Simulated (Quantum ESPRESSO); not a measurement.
# Electronic-structure run, with input and output: InSe (part 2 of 2)

InSe (R3m, 4 atoms in the cell); Kohn-Sham DFT of a periodic cell, r2SCAN, SG15 PBE 1.2, no spin polarisation (Quantum ESPRESSO 7.5); cutoff 952.4 eV, 4×4×4 k-mesh, fermi-dirac of 0.05 eV. The structure derives from an entry of the Crystallography Open Database.

Geometry of the input (Å; fractional positions):
```
2.0000  1.1547  8.4400
-2.0000  1.1547  8.4400
0.0000  -2.3094  8.4400
In 0.8886  0.8886  0.8886
In 0.0000  0.0000  0.0000
Se 0.1719  0.1719  0.1719
Se 0.3835  0.3835  0.3835
```

**The program's output, continued**
```
    -8.1289  -7.9005  -7.9005  -7.8094  -7.8094  -7.7788  -7.7788  -7.7625
    -7.5998  -7.5998  -7.5254  -6.9977   0.0076   3.0041   5.0675   5.2654
     5.2654   5.3529   5.3529   8.4506   8.9323  11.2066  11.2066  12.1594
    12.3923  12.3923  14.6058

          k =-0.0000-0.3055 0.0418 (  7801 PWs)   bands (ev):

    -8.2933  -8.1656  -8.0226  -7.8927  -7.7966  -7.7662  -7.7445  -7.6624
    -7.6034  -7.4975  -6.7837  -6.4463   0.3051   1.9142   3.0250   4.4909
     4.6476   4.7793   5.5348   8.7626   8.9631  10.9917  11.1506  11.6170
    13.3156  13.5746  13.8278

          k = 0.0000 0.6110-0.0836 (  7786 PWs)   bands (ev):

    -8.4213  -8.3174  -8.0139  -7.8933  -7.8135  -7.7254  -7.7006  -7.6744
    -7.6036  -7.4389  -6.0485  -5.8572  -0.1615   0.6843   2.9987   4.1197
     4.1820   4.2724   4.8344   8.0314   8.6837  10.5693  10.8714  11.6981
    13.3379  13.5012  14.0329

          k =-0.2646 0.1528 0.0418 (  7801 PWs)   bands (ev):

    -8.2933  -8.1656  -8.0226  -7.8927  -7.7966  -7.7662  -7.7445  -7.6624
    -7.6034  -7.4975  -6.7837  -6.4463   0.3051   1.9142   3.0250   4.4909
     4.6476   4.7793   5.5348   8.7626   8.9631  10.9917  11.1506  11.6170
    13.3156  13.5746  13.8278

          k =-0.2646-0.1528 0.0836 (  7788 PWs)   bands (ev):

    -8.2876  -8.1733  -8.0215  -7.8930  -7.7965  -7.7661  -7.7445  -7.6633
    -7.6032  -7.4974  -6.7649  -6.4659   0.3492   1.8430   3.0718   4.3381
     4.5512   4.8873   5.7512   8.5287   9.0313  11.0184  11.2819  11.5101
    13.4057  13.4945  13.9019

          k =-0.2646 0.7638-0.0418 (  7823 PWs)   bands (ev):

    -8.3994  -8.3160  -8.0133  -7.9110  -7.7903  -7.7398  -7.7283  -7.6557
    -7.6172  -7.4442  -6.0320  -5.8845   0.0920   0.9622   2.9907   3.2220
     3.4123   4.4392   5.0786   8.9210   9.0683  10.3166  11.5394  11.9760
    13.0206  13.6636  14.1499

          k =-0.2646 0.4583 0.0000 (  7818 PWs)   bands (ev):

    -8.4063  -8.3081  -8.0139  -7.9108  -7.7903  -7.7399  -7.7284  -7.6551
    -7.6174  -7.4441  -6.0623  -5.8537   0.1335   0.9164   2.9978   3.1434
     3.2564   4.6598   5.2439   8.7410   9.2887   9.9190  11.3181  12.0717
    13.2563  13.6121  14.4235

          k = 0.5292-0.3055-0.0836 (  7786 PWs)   bands (ev):

    -8.4213  -8.3175  -8.0139  -7.8933  -7.8135  -7.7254  -7.7006  -7.6744
    -7.6036  -7.4389  -6.0485  -5.8572  -0.1615   0.6843   2.9987   4.1197
     4.1820   4.2724   4.8344   8.0314   8.6837  10.5693  10.8714  11.6981
    13.3379  13.5012  14.0329

          k = 0.5292-0.6110-0.0418 (  7823 PWs)   bands (ev):

    -8.3994  -8.3160  -8.0133  -7.9110  -7.7903  -7.7398  -7.7283  -7.6557
    -7.6172  -7.4442  -6.0320  -5.8845   0.0920   0.9622   2.9907   3.2220
     3.4123   4.4392   5.0786   8.9210   9.0683  10.3166  11.5394  11.9760
    13.0206  13.6636  14.1499

          k = 0.5292 0.3055-0.1672 (  7814 PWs)   bands (ev):

    -8.4057  -8.3348  -8.0129  -7.8940  -7.8134  -7.7251  -7.7006  -7.6759
    -7.6032  -7.4392  -5.9621  -5.9438  -0.1029   0.5733   3.2458   3.8463
     4.0064   4.4744   5.0038   7.8559   8.8164  10.2487  10.5312  11.2691
    14.1711  14.1819  14.9417

          k = 0.2646 0.1528 0.0418 (  7801 PWs)   bands (ev):

    -8.2933  -8.1656  -8.0226  -7.8927  -7.7966  -7.7662  -7.7445  -7.6624
    -7.6034  -7.4975  -6.7837  -6.4463   0.3051   1.9142   3.0250   4.4909
     4.6476   4.7793   5.5348   8.7626   8.9631  10.9917  11.1506  11.6170
    13.3156  13.5746  13.8278

          k = 0.2646-0.1528 0.0836 (  7788 PWs)   bands (ev):

    -8.2876  -8.1733  -8.0215  -7.8930  -7.7965  -7.7661  -7.7445  -7.6633
    -7.6032  -7.4974  -6.7649  -6.4659   0.3492   1.8430   3.0718   4.3381
     4.5512   4.8873   5.7512   8.5287   9.0313  11.0184  11.2819  11.5101
    13.4057  13.4945  13.9018

          k = 0.2646 0.7638-0.0418 (  7823 PWs)   bands (ev):

    -8.3994  -8.3160  -8.0133  -7.9110  -7.7903  -7.7398  -7.7283  -7.6557
    -7.6172  -7.4442  -6.0320  -5.8845   0.0920   0.9622   2.9907   3.2220
     3.4123   4.4392   5.0786   8.9210   9.0683  10.3166  11.5394  11.9760
    13.0206  13.6636  14.1499

          k = 0.2646 0.4583 0.0000 (  7818 PWs)   bands (ev):

    -8.4063  -8.3081  -8.0139  -7.9108  -7.7903  -7.7399  -7.7284  -7.6551
    -7.6174  -7.4441  -6.0623  -5.8537   0.1335   0.9164   2.9978   3.1434
     3.2564   4.6598   5.2439   8.7410   9.2887   9.9190  11.3181  12.0717
    13.2563  13.6121  14.4235

          k = 0.0000 0.3055 0.0836 (  7788 PWs)   bands (ev):

    -8.2876  -8.1733  -8.0215  -7.8930  -7.7965  -7.7661  -7.7445  -7.6633
    -7.6032  -7.4974  -6.7649  -6.4659   0.3492   1.8430   3.0718   4.3381
     4.5512   4.8873   5.7512   8.5287   9.0313  11.0184  11.2819  11.5101
    13.4057  13.4945  13.9018

          k =-0.0000 0.0000 0.1254 (  7773 PWs)   bands (ev):

    -8.1240  -7.9006  -7.9006  -7.8093  -7.8093  -7.8075  -7.7788  -7.7788
    -7.5998  -7.5998  -7.4271  -7.0647   0.1665   2.5143   5.2175   5.2175
     5.4044   5.4044   5.7104   7.9557   8.9919  11.1617  11.1617  12.4046
    12.4582  12.4582  14.8500

          k = 0.0000 0.9166 0.0000 (  7809 PWs)   bands (ev):

    -8.2747  -8.1902  -8.0196  -7.8928  -7.7965  -7.7661  -7.7446  -7.6646
    -7.6033  -7.4972  -6.7064  -6.5268   0.3483   2.0150   3.1607   3.8241
     4.5954   4.8370   5.8281   8.7747   9.3136  10.8336  11.1453  11.5254
    13.4614  13.6481  14.0761

          k = 0.0000 0.6110 0.0418 (  7818 PWs)   bands (ev):

    -8.4143  -8.3254  -8.0134  -7.8937  -7.8135  -7.7253  -7.7006  -7.6751
    -7.6034  -7.4390  -6.0208  -5.8850  -0.1345   0.6316   3.0808   4.0657
     4.0784   4.4019   4.8399   8.1879   8.4756  10.3691  10.8084  11.4542
    13.6931  13.7640  14.3504

          k = 0.7938-0.1528-0.0418 (  7823 PWs)   bands (ev):

    -8.3994  -8.3160  -8.0133  -7.9110  -7.7903  -7.7398  -7.7283  -7.6557
    -7.6172  -7.4442  -6.0320  -5.8845   0.0920   0.9622   2.9907   3.2220
     3.4123   4.4392   5.0786   8.9210   9.0683  10.3166  11.5394  11.9760
    13.0206  13.6636  14.1499

          k = 0.7938-0.4583-0.0000 (  7809 PWs)   bands (ev):

    -8.2747  -8.1902  -8.0196  -7.8928  -7.7965  -7.7661  -7.7446  -7.6646
    -7.6033  -7.4972  -6.7064  -6.5268   0.3483   2.0150   3.1607   3.8241
     4.5954   4.8370   5.8281   8.7747   9.3136  10.8336  11.1453  11.5254
    13.4614  13.6481  14.0762

          k = 0.7938 0.4583-0.1254 (  7793 PWs)   bands (ev):

    -8.2650  -8.2016  -8.0186  -7.8931  -7.7964  -7.7660  -7.7446  -7.6656
    -7.6031  -7.4972  -6.6620  -6.5720   0.3936   1.9345   3.2803   3.6696
     4.5255   4.9185   5.9767   8.6253   9.2704  10.9995  11.1550  11.4290
    13.5397  13.5641  14.2089

          k = 0.7938 0.1528-0.0836 (  7826 PWs)   bands (ev):

    -8.3909  -8.3255  -8.0128  -7.9112  -7.7903  -7.7397  -7.7282  -7.6564
    -7.6170  -7.4443  -5.9607  -5.9564   0.0549   1.0031   2.9413   3.3817
     3.8333   3.8805   4.9659   8.7665   9.2737  10.7897  11.6161  11.9338
    12.4546  13.8707  14.2240

          k = 0.5292 0.0000 0.0000 (  7818 PWs)   bands (ev):

    -8.4063  -8.3081  -8.0139  -7.9108  -7.7903  -7.7399  -7.7284  -7.6551
    -7.6174  -7.4441  -6.0623  -5.8537   0.1335   0.9164   2.9978   3.1434
     3.2564   4.6598   5.2439   8.7410   9.2887   9.9190  11.3181  12.0717
    13.2563  13.6121  14.4235

          k = 0.5292-0.3055 0.0418 (  7818 PWs)   bands (ev):

    -8.4143  -8.3254  -8.0134  -7.8937  -7.8135  -7.7253  -7.7006  -7.6751
    -7.6034  -7.4390  -6.0208  -5.8850  -0.1345   0.6316   3.0808   4.0657
     4.0784   4.4019   4.8399   8.1879   8.4756  10.3691  10.8084  11.4542
    13.6931  13.7640  14.3504

          k = 0.5292 0.6110-0.0836 (  7826 PWs)   bands (ev):

    -8.3909  -8.3255  -8.0128  -7.9112  -7.7903  -7.7397  -7.7282  -7.6564
    -7.6170  -7.4443  -5.9607  -5.9564   0.0549   1.0031   2.9413   3.3817
     3.8333   3.8805   4.9659   8.7665   9.2737  10.7897  11.6161  11.9338
    12.4546  13.8707  14.2240

          k = 0.5292 0.3055-0.0418 (  7818 PWs)   bands (ev):

    -8.4143  -8.3254  -8.0134  -7.8937  -7.8135  -7.7253  -7.7006  -7.6751
    -7.6034  -7.4390  -6.0208  -5.8850  -0.1345   0.6316   3.0808   4.0657
     4.0784   4.4019   4.8399   8.1879   8.4756  10.3691  10.8084  11.4542
    13.6931  13.7640  14.3504

          k =-0.5292-0.3055-0.0836 (  7786 PWs)   bands (ev):

    -8.4213  -8.3175  -8.0139  -7.8933  -7.8135  -7.7254  -7.7006  -7.6744
    -7.6036  -7.4389  -6.0485  -5.8572  -0.1615   0.6843   2.9987   4.1197
     4.1820   4.2724   4.8344   8.0314   8.6837  10.5693  10.8714  11.6981
    13.3379  13.5012  14.0329

          k =-0.5292-0.6110-0.0418 (  7823 PWs)   bands (ev):

    -8.3994  -8.3160  -8.0133  -7.9110  -7.7903  -7.7398  -7.7283  -7.6557
    -7.6172  -7.4442  -6.0320  -5.8845   0.0920   0.9622   2.9907   3.2220
     3.4123   4.4392   5.0786   8.9210   9.0683  10.3166  11.5394  11.9760
    13.0206  13.6636  14.1499

          k =-0.5292 0.3055-0.1672 (  7814 PWs)   bands (ev):

    -8.4057  -8.3348  -8.0129  -7.8940  -7.8134  -7.7251  -7.7006  -7.6759
    -7.6032  -7.4392  -5.9621  -5.9438  -0.1029   0.5733   3.2458   3.8463
     4.0064   4.4744   5.0038   7.8559   8.8164  10.2487  10.5312  11.2691
    14.1711  14.1819  14.9417

          k =-0.7938-0.1528-0.0418 (  7823 PWs)   bands (ev):

    -8.3994  -8.3160  -8.0133  -7.9110  -7.7903  -7.7398  -7.7283  -7.6557
    -7.6172  -7.4442  -6.0320  -5.8845   0.0920   0.9622   2.9907   3.2220
     3.4123   4.4392   5.0786   8.9210   9.0683  10.3166  11.5394  11.9760
    13.0206  13.6636  14.1499

          k =-0.7938-0.4583-0.0000 (  7809 PWs)   bands (ev):

    -8.2747  -8.1902  -8.0196  -7.8928  -7.7965  -7.7661  -7.7446  -7.6646
    -7.6033  -7.4972  -6.7064  -6.5268   0.3483   2.0150   3.1607   3.8241
     4.5954   4.8370   5.8281   8.7747   9.3136  10.8336  11.1453  11.5254
    13.4614  13.6481  14.0761

          k =-0.7938 0.4583-0.1254 (  7793 PWs)   bands (ev):

    -8.2650  -8.2016  -8.0186  -7.8931  -7.7964  -7.7660  -7.7446  -7.6656
    -7.6031  -7.4972  -6.6620  -6.5720   0.3936   1.9345   3.2803   3.6696
     4.5255   4.9185   5.9767   8.6253   9.2704  10.9995  11.1550  11.4290
    13.5397  13.5641  14.2089

          k =-0.7938 0.1528-0.0836 (  7826 PWs)   bands (ev):

    -8.3909  -8.3255  -8.0128  -7.9112  -7.7903  -7.7397  -7.7282  -7.6564
    -7.6170  -7.4443  -5.9607  -5.9564   0.0549   1.0031   2.9413   3.3817
     3.8333   3.8805   4.9659   8.7665   9.2737  10.7897  11.6161  11.9338
    12.4546  13.8707  14.2240

          k = 0.0000-0.6110-0.1672 (  7814 PWs)   bands (ev):

    -8.4057  -8.3348  -8.0129  -7.8940  -7.8134  -7.7251  -7.7006  -7.6759
    -7.6032  -7.4392  -5.9621  -5.9438  -0.1029   0.5733   3.2458   3.8463
     4.0064   4.4744   5.0038   7.8559   8.8164  10.2487  10.5312  11.2691
    14.1711  14.1819  14.9417

          k =-0.0000-0.9166-0.1254 (  7793 PWs)   bands (ev):

    -8.2650  -8.2016  -8.0186  -7.8931  -7.7964  -7.7660  -7.7446  -7.6656
    -7.6031  -7.4972  -6.6620  -6.5720   0.3936   1.9345   3.2803   3.6696
     4.5255   4.9185   5.9767   8.6253   9.2704  10.9995  11.1550  11.4290
    13.5397  13.5641  14.2089

          k = 0.0000 0.0000-0.2508 (  7806 PWs)   bands (ev):

    -8.1188  -7.9007  -7.9007  -7.8401  -7.8092  -7.8092  -7.7789  -7.7789
    -7.5997  -7.5997  -7.2772  -7.1960   0.3714   2.0783   5.1879   5.1879
     5.4375   5.4375   6.5981   7.1730   9.0076  11.1205  11.1205  12.5205
    12.5205  12.6620  15.1268

     the Fermi energy is     6.8856 ev

!    total energy              =    -245.56915593 Ry
     estimated scf accuracy    <          7.9E-10 Ry
     smearing contrib. (-TS)   =      -0.00000493 Ry
     internal energy E=F+TS    =    -245.56915100 Ry

     The total energy is F=E-TS. E is the sum of the following terms:
     one-electron contribution =    -109.74129054 Ry
     hartree contribution      =      73.64431916 Ry
     xc contribution           =     -34.69386336 Ry
     ewald contribution        =    -174.77831626 Ry

     convergence has been achieved in  12 iterations

     Forces acting on atoms (cartesian axes, Ry/au):

     atom    1 type  1   force =     0.00000016    0.00000024    0.01626457
     atom    2 type  1   force =    -0.00000016   -0.00000010   -0.01504693
     atom    3 type  2   force =     0.00000005   -0.00000007    0.00022449
     atom    4 type  2   force =    -0.00000005   -0.00000006   -0.00144212

     Total force =     0.022205     Total SCF correction =     0.000040

     Computing stress (Cartesian axis) and pressure

          total   stress  (Ry/bohr**3)                   (kbar)     P=        5.57
   0.00008682   0.00000000   0.00000000           12.77        0.00        0.00
   0.00000000   0.00008682  -0.00000000            0.00       12.77       -0.00
   0.00000000  -0.00000000  -0.00006008            0.00       -0.00       -8.84

=------------------------------------------------------------------------------=
   JOB DONE.
=------------------------------------------------------------------------------=
```

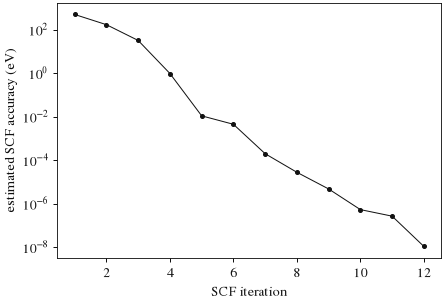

*Convergence of the self-consistent field: estimated SCF accuracy against the iteration.*

The field takes 12 iterations in all.

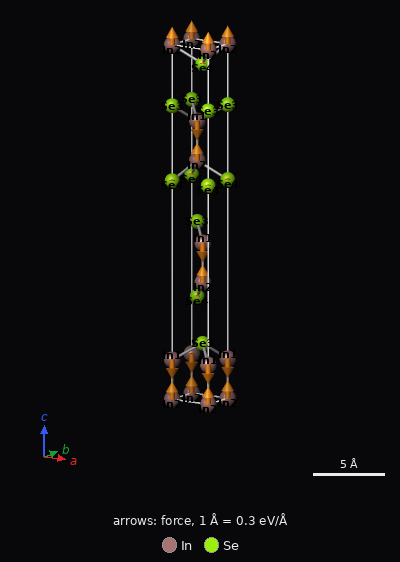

*Forces on the atoms as orange arrows (ball-and-stick view of the cell 3 times as large as that of the calculation, set on its symmetry axes, seen slightly off an axis; atoms are numbered from 1 in the order of the input); the smallest are left out.*

The largest act on In1 (0.42 eV/Å); In2 (0.39 eV/Å). The geometry is not a stationary point of this energy.

Run time: a run of the r2SCAN band structure behind this (4 atoms in its input) needed 20 min of wall time on 4 MPI ranks of Intel Xeon Platinum 8488C (Sapphire Rapids). The host was shared with other jobs.
